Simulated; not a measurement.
**Zn₃₁GeO₃₂: single-point calculation (part 3 of 3)**

The same run, continued: Zn₃₁GeO₃₂ (defect cell, 64 atoms in the cell); DFT PBE, scalar-relativistic, plane waves, PAW, spin-polarised; cutoff 420 eV, 2×2×2 k-mesh, Gaussian smearing of 0.05 eV, collinear spins. The structure derives from a Materials Project entry.

**Output, continued**
```
  k-point 7 ↓: bands = ["-16.7758", "-16.7589", "-16.6450", "-16.6269", "-16.6039", "-11.6269", "-11.0702", "-11.0519", "-10.9552", "-10.9328", ... 144 levels left out ..., "2.3386", "2.3571", "2.3627", "2.3678", "2.3747", "2.3769", "2.3969", "2.3974", "2.4080", "2.4133", "2.4222", "2.4331", "2.4437", "2.4599", "2.4649", "2.4823", "2.4935", "2.5050", "2.5120", "2.5173", "2.5309", "2.5424", "2.5570", "2.5718", "2.5774", "2.5940", "2.6049", "2.6174", "2.6303",
      "2.6496", "2.6660", "2.6663", "2.6829", "2.6912", "2.7012", "2.7322", "2.7518", "2.7564", "2.7806", "2.8041", "2.8451", "2.8921", "2.9136", "2.9500", "3.0148", "3.0499", "3.1092", "3.1432", "3.1781", "3.1889", "3.1987", "3.2410", "3.2529", "3.3205", "3.3661", "3.4080", "3.4562", "3.4598", "3.5118", "3.5238", "3.6281", "3.6872", "3.7982", "3.8505", "3.9057", "4.0013", "4.0415", "4.0867", "4.1681",
      "4.1877", "4.2504", "4.2618", "4.4006", "4.4375", "4.4674", "4.5253", "4.5456", "4.5793", "4.6451", "4.6681", "4.7158", "4.7546", "4.7692", "4.8273", "4.8842", "4.9069", "4.9426", "4.9634", "5.0129", "5.0321", "5.0565", "5.0945", "5.1234", "5.1471", "5.1801", "5.1947", "5.2063", "5.2290", "5.2469", "5.2591", "5.3066", "5.3275", "5.3562", "5.3906", "5.4045", "5.4363", "5.4671", "5.4859", "5.5197",
      "5.5454", "5.5568", "5.6426", "5.6600", "5.6872", "5.7625", "5.7898", "5.8761", "5.9172", "5.9205", "5.9792", "6.0311", "6.0820", "6.1172", "6.1922", "6.2311", "6.2470", "6.2752", "6.3327", "6.3569", "6.3992", "6.4210", "6.4995", "6.5489", "6.5674", "7.2629", "9.8818", "9.9324", "10.0031", "10.0875", "10.1945", "10.6323", "10.9899", "11.0634", "11.4243", "11.7169", "11.9540", "12.1506", "12.1835", "12.5424",
      "12.5892", "12.6074", "12.7237", "12.7931", "12.8137", "12.8959", "12.9984", "13.1467", "13.2058", "13.2398", "13.3140", "13.5402", "13.6161", "13.8760", "13.9956", "14.0422", "14.4368", "14.5064", "14.5776", "14.7073", "14.7610", "14.7890", "14.8062", "14.8973", "14.9510", "15.0122", "15.0324", "15.0470", "15.0828", "15.1238", "15.1414", "15.1766", "15.2169", "15.2968", "15.3086", "15.3296", "15.3688", "15.4180", "15.4543", "15.6592",
      "15.7026", "15.7614", "15.8815", "15.9682", "16.0485", "16.0970", "16.1432", "16.1724", "16.2708", "16.4024", "16.4971"]
--- Löwdin populations: 64 sites ---
  site symbol       q [e]    m [muB]
     0     Ge     13.3849     0.0000
     1     Zn     10.5772     0.0000
     2     Zn     10.5758     0.0000
     3     Zn     10.5766     0.0000
     4     Zn     10.5749     0.0000
     5     Zn     10.5751     0.0000
     6     Zn     10.5744     0.0000
     7     Zn     10.5786     0.0000
     8     Zn     10.5762     0.0000
     9     Zn     10.5747     0.0000
    10     Zn     10.5713    -0.0000
    11     Zn     10.5748    -0.0000
    12     Zn     10.5671     0.0000
    13     Zn     10.5718     0.0000
    14     Zn     10.5673     0.0000
    15     Zn     10.5726     0.0000
    16     Zn     10.5718     0.0000
    17     Zn     10.5742     0.0000
    18     Zn     10.5827     0.0000
    19     Zn     10.5745     0.0000
    20     Zn     10.5717     0.0000
    21     Zn     10.5786     0.0000
    22     Zn     10.5757     0.0000
    23     Zn     10.5805     0.0000
    24     Zn     10.5811     0.0000
    25     Zn     10.5771     0.0000
    26     Zn     10.5790     0.0000
    27     Zn     10.5739     0.0000
    28     Zn     10.5771     0.0000
    29     Zn     10.5834     0.0000
    30     Zn     10.5723     0.0000
    31     Zn     10.5687     0.0000
    32      O      7.2652     0.0000
    33      O      7.2627     0.0000
    34      O      7.2473     0.0000
    35      O      7.2471     0.0000
    36      O      7.2601     0.0000
    37      O      7.2542     0.0000
    38      O      7.2471     0.0000
    39      O      7.2072    -0.0000
    40      O      7.2459     0.0000
    41      O      7.2551     0.0000
    42      O      7.0303    -0.0000
    43      O      7.2539     0.0000
    44      O      7.2501     0.0000
    45      O      7.2617     0.0000
    46      O      7.2596     0.0000
    47      O      7.2617     0.0000
    48      O      7.2565     0.0000
    49      O      7.2567     0.0000
    50      O      7.2494     0.0000
    51      O      7.2553     0.0000
    52      O      7.2556     0.0000
    53      O      7.2579     0.0000
    54      O      7.2597     0.0000
    55      O      7.2509     0.0000
    56      O      7.0238    -0.0000
    57      O      7.0261    -0.0000
    58      O      7.2599     0.0000
    59      O      7.2549     0.0000
    60      O      7.2548     0.0000
    61      O      7.2532     0.0000
    62      O      7.2579     0.0000
    63      O      7.2643     0.0000
  spilling = 0.009236 (of n_electrons = 578.000000)
--- Bader charges: 64 sites ---
  site symbol  charge [e]  shift [e]    m [muB]
     0     Ge      1.3072     0.0080     0.0000
     1     Zn      1.2239     0.0111     0.0000
     2     Zn      1.2111     0.0125     0.0000
     3     Zn      1.2202     0.0118     0.0000
     4     Zn      1.2269     0.0113     0.0000
     5     Zn      1.2187     0.0122     0.0000
     6     Zn      1.2166     0.0125     0.0000
     7     Zn      1.2538     0.0088     0.0000
     8     Zn      1.2190     0.0119     0.0000
     9     Zn      1.2204     0.0120     0.0000
    10     Zn      1.2225     0.0121     0.0000
    11     Zn      1.2198     0.0120     0.0000
    12     Zn      1.2078     0.0119     0.0000
    13     Zn      1.2250     0.0120     0.0000
    14     Zn      1.2269     0.0124     0.0000
    15     Zn      1.2162     0.0118     0.0000
    16     Zn      1.2272     0.0128     0.0000
    17     Zn      1.2271     0.0124     0.0000
    18     Zn      1.1943     0.0114     0.0000
    19     Zn      1.2275     0.0116     0.0000
    20     Zn      1.2264     0.0120     0.0000
    21     Zn      1.2173     0.0117     0.0000
    22     Zn      1.2204     0.0118     0.0000
    23     Zn      1.1956     0.0114     0.0000
    24     Zn      1.2136     0.0116     0.0000
    25     Zn      1.2125     0.0119     0.0000
    26     Zn      1.2256     0.0113     0.0000
    27     Zn      1.2197     0.0120     0.0000
    28     Zn      1.2205     0.0118     0.0000
    29     Zn      1.2255     0.0109     0.0000
    30     Zn      1.2253     0.0119     0.0000
    31     Zn      1.2273     0.0123     0.0000
    32      O     -1.2248     0.0129     0.0000
    33      O     -1.2253     0.0124     0.0000
    34      O     -1.2225     0.0114     0.0000
    35      O     -1.2171     0.0116     0.0000
    36      O     -1.2239     0.0124     0.0000
    37      O     -1.2234     0.0116     0.0000
    38      O     -1.2215     0.0116     0.0000
    39      O     -1.2054     0.0110     0.0000
    40      O     -1.2260     0.0117     0.0000
    41      O     -1.2235     0.0120     0.0000
    42      O     -1.2256     0.0083     0.0000
    43      O     -1.2224     0.0118     0.0000
    44      O     -1.2182     0.0122     0.0000
    45      O     -1.2245     0.0121     0.0000
    46      O     -1.2231     0.0122     0.0000
    47      O     -1.2228     0.0125     0.0000
    48      O     -1.2216     0.0124     0.0000
    49      O     -1.2230     0.0122     0.0000
    50      O     -1.2206     0.0118     0.0000
    51      O     -1.2219     0.0120     0.0000
    52      O     -1.2206     0.0122     0.0000
    53      O     -1.2222     0.0120     0.0000
    54      O     -1.2230     0.0122     0.0000
    55      O     -1.2210     0.0120     0.0000
    56      O     -1.2385     0.0088     0.0000
    57      O     -1.2371     0.0089     0.0000
    58      O     -1.2251     0.0117     0.0000
    59      O     -1.2222     0.0116     0.0000
    60      O     -1.2225     0.0117     0.0000
    61      O     -1.2212     0.0117     0.0000
    62      O     -1.2240     0.0121     0.0000
    63      O     -1.2274     0.0120     0.0000
  estimated error of the sums over rays = 3.4e-4 e
```

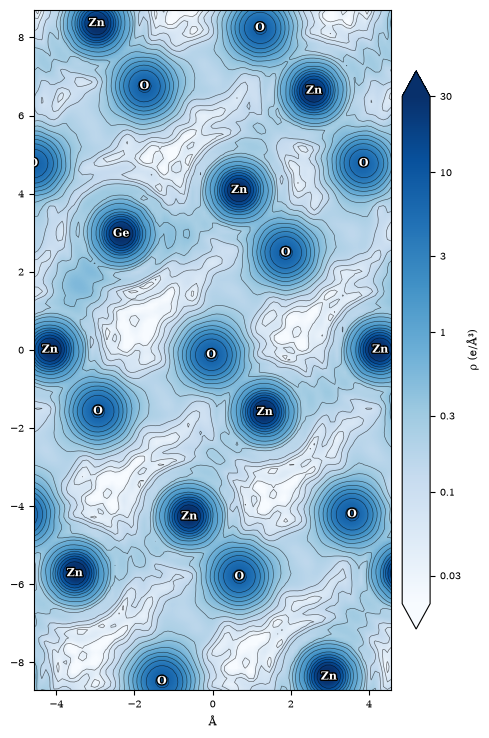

*Valence pseudo-density on the (011) plane of the calculation cell.*

The section cuts through Ge, Zn and O sites. Zn–O (2.00 Å): the density is about 0.5 e/Å³ at the midpoint. Zn–O (2.00 Å): ρ at the midpoint is about 0.5 e/Å³. The density dies away to nearly zero in the voids. Core electrons are frozen (PAW), so the fields are smoothed inside the atomic spheres.

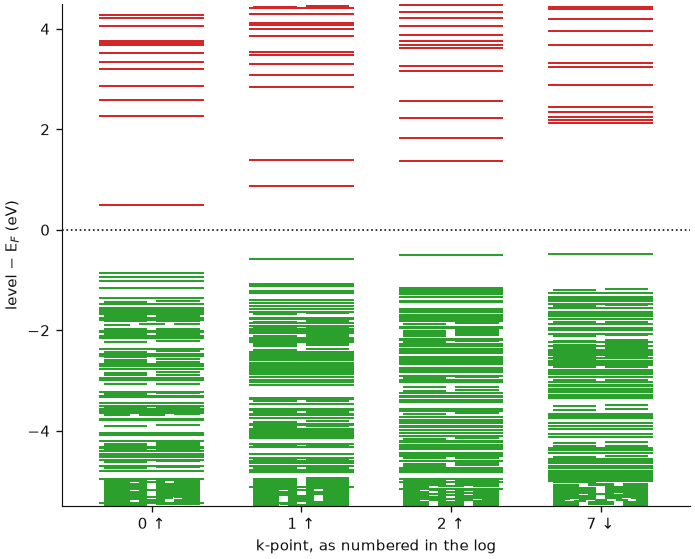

*Kohn–Sham levels near the Fermi level (dotted) at the few k-points that the log prints; levels within 0.02 eV of each other stand side by side.*

Among these points the highest filled and lowest empty levels are 0.98 eV apart, which is the gap on the mesh.

The run was set up as follows.

**Input file**
```yaml
crystal:
  lattice:
    - [5.51757, 5.51757, -3.258779]
    - [-5.51757, 5.51757, 3.258779]
    - [5.51757, -5.51757, 9.776337]
  atoms:
    - { symbol: Ge, position: [0.1805206874, 0.2076541969, 0.1589701692], spin: 0.2 }
    - { symbol: Zn, position: [0.188546619, 0.4216510898, 0.4201072375] }
    - { symbol: Zn, position: [0.6777741219, 0.6782830798, 0.1689671016] }
    - { symbol: Zn, position: [0.188585725, 0.6726142983, 0.6698821436] }
    - { symbol: Zn, position: [0.1891485947, 0.929881182, 0.9217875456] }
    - { symbol: Zn, position: [0.6892174442, 0.9165711716, 0.4216301642] }
    - { symbol: Zn, position: [0.6810238683, 0.1710925725, 0.6663625272] }
    - { symbol: Zn, position: [0.692586877, 0.4089749278, 0.9300506607] }
    - { symbol: Zn, position: [0.8238827643, 0.3256641933, 0.3316048137] }
    - { symbol: Zn, position: [0.8232924361, 0.5760487057, 0.5822020283] }
    - { symbol: Zn, position: [0.320951973, 0.8190633606, 0.3322939386] }
    - { symbol: Zn, position: [0.8225048292, 0.8260132343, 0.8328977368] }
    - { symbol: Zn, position: [0.8106205594, 0.0834486769, 0.0756252584] }
    - { symbol: Zn, position: [0.3179562706, 0.0741196941, 0.5810053358] }
    - { symbol: Zn, position: [0.3159841698, 0.3249020192, 0.8321224639] }
    - { symbol: Zn, position: [0.3119651116, 0.5684940163, 0.0809373502] }
    - { symbol: Zn, position: [0.4970624621, 0.9806641022, 0.1749313156] }
    - { symbol: Zn, position: [0.5052400919, 0.230104878, 0.4217431762] }
    - { symbol: Zn, position: [-0.0163441483, 0.4930236667, 0.1643296313] }
    - { symbol: Zn, position: [0.5048561161, 0.4847678852, 0.6761375202] }
    - { symbol: Zn, position: [0.4969256451, 0.7278160211, 0.920226693] }
    - { symbol: Zn, position: [-5.34497e-05, 0.7364538397, 0.4186681155] }
    - { symbol: Zn, position: [-0.000183032, 0.986064993, 0.6726934477] }
    - { symbol: Zn, position: [-0.0191269281, 0.240557566, 0.9157737213] }
    - { symbol: Zn, position: [0.5127626104, 0.2607713781, 0.0843754987] }
    - { symbol: Zn, position: [0.5126811504, 0.5090998018, 0.3323877575] }
    - { symbol: Zn, position: [0.010760323, 0.7764347685, 0.0819708645] }
    - { symbol: Zn, position: [0.5095099907, 0.7604929066, 0.5836099437] }
    - { symbol: Zn, position: [0.5076646545, 0.0093177978, 0.8321236447] }
    - { symbol: Zn, position: [0.0114433379, 0.0147485424, 0.3276770639] }
    - { symbol: Zn, position: [0.006519588, 0.2600247161, 0.5807138628] }
    - { symbol: Zn, position: [0.0057209662, 0.517007504, 0.8296172149] }
    - { symbol: O, position: [0.5015565792, 0.0032113868, 0.3332031724] }
    - { symbol: O, position: [0.4929320977, 0.2583352977, 0.576456451] }
    - { symbol: O, position: [0.0021111509, 0.5090202346, 0.3269750328] }
    - { symbol: O, position: [0.5001002373, 0.5025365468, 0.8322601587] }
    - { symbol: O, position: [0.4849435784, 0.756267695, 0.0773466871] }
    - { symbol: O, position: [0.0005682612, 0.7605880751, 0.5780854423] }
    - { symbol: O, position: [-0.0003393157, 0.0162251256, 0.8328202374] }
    - { symbol: O, position: [-0.1295630739, 0.2827952603, 0.032508611], spin: 0.2 }
    - { symbol: O, position: [0.5068989868, 0.487106442, 0.1729407762] }
    - { symbol: O, position: [0.5072592177, 0.731708937, 0.422910613] }
    - { symbol: O, position: [0.0257480773, 1.0202043958, 0.1709001244], spin: 0.2 }
    - { symbol: O, position: [0.5050721319, 0.9863252667, 0.6721834876] }
    - { symbol: O, position: [0.4918780315, 0.2298253175, 0.9223305462] }
    - { symbol: O, position: [0.0096622872, 0.2385579913, 0.4219336521] }
    - { symbol: O, position: [0.0100044551, 0.4883212649, 0.6705432917] }
    - { symbol: O, position: [0.0139388017, 0.7450771257, 0.9236705116] }
    - { symbol: O, position: [0.6803996153, 0.1598345526, 0.1767683875] }
    - { symbol: O, position: [0.686770111, 0.4142408567, 0.4231800042] }
    - { symbol: O, position: [0.1794836313, 0.6688305445, 0.1722241219] }
    - { symbol: O, position: [0.6882763762, 0.6659369028, 0.673879627] }
    - { symbol: O, position: [0.6818232757, 0.9074667056, 0.9220441321] }
    - { symbol: O, position: [0.1848890508, 0.9175387777, 0.4199439611] }
    - { symbol: O, position: [0.1836674108, 0.1653618683, 0.6720460272] }
    - { symbol: O, position: [0.1769995021, 0.4139596439, 0.9217982626] }
    - { symbol: O, position: [0.3158109931, 0.0826803891, 0.0909668352], spin: 0.2 }
    - { symbol: O, position: [0.3192585093, 0.3146249488, 0.323142021], spin: 0.2 }
    - { symbol: O, position: [0.8165997549, 0.6106315016, 0.0776604777] }
    - { symbol: O, position: [0.323508081, 0.5773466713, 0.578832334] }
    - { symbol: O, position: [0.3195225219, 0.8300198744, 0.8305404239] }
    - { symbol: O, position: [0.8241244191, 0.8353403639, 0.3269080428] }
    - { symbol: O, position: [0.8202626036, 0.0783478699, 0.5788937277] }
    - { symbol: O, position: [0.8112526266, 0.3425016571, 0.8171773559] }
magnetization:
  spin_polarized: true
basis:
  ecutwfc: 420
  fft_grid_basis: typed
kpoints:
  mp_grid: { grid: [2, 2, 2] }
hamiltonian:
  xc: pbe
  pseudopotentials: { kind: paw }
scf:
  occupations: { method: gaussian, width: 0.05 }
output:
  forces: true
  stress: false
  eigenvalues: true
  bader: true
  write_density: true
  volumetric_format: npy
  populations: true
```

Launched with:
```bash
dft run input.yaml --threads 8 --pin off --max-ram 16384MiB --backend cpu --events-out ev --progress --plain --runs-dir out
```

**Key numbers**

| quantity | value |
| --- | --- |
| outcome | converged |
| electrons treated | 578 |
| free energy | −125351.8694 eV |
| Fermi energy | 7.751 eV |
| gap on the k-point mesh | 0.98 eV |
| net moment of the cell | 0.00 μB |
| integrated absolute moment | 0.00 μB |
| largest force (length of the vector) | 0.024 eV/Å |
| hardware | 8 threads of Arm Neoverse N1, 98 GiB of memory available, shared host |
| wall time | 6.2 min (CPU time 48 min) |
| peak memory | 10 GiB |

Warnings of the run: some starting moments were not kept.
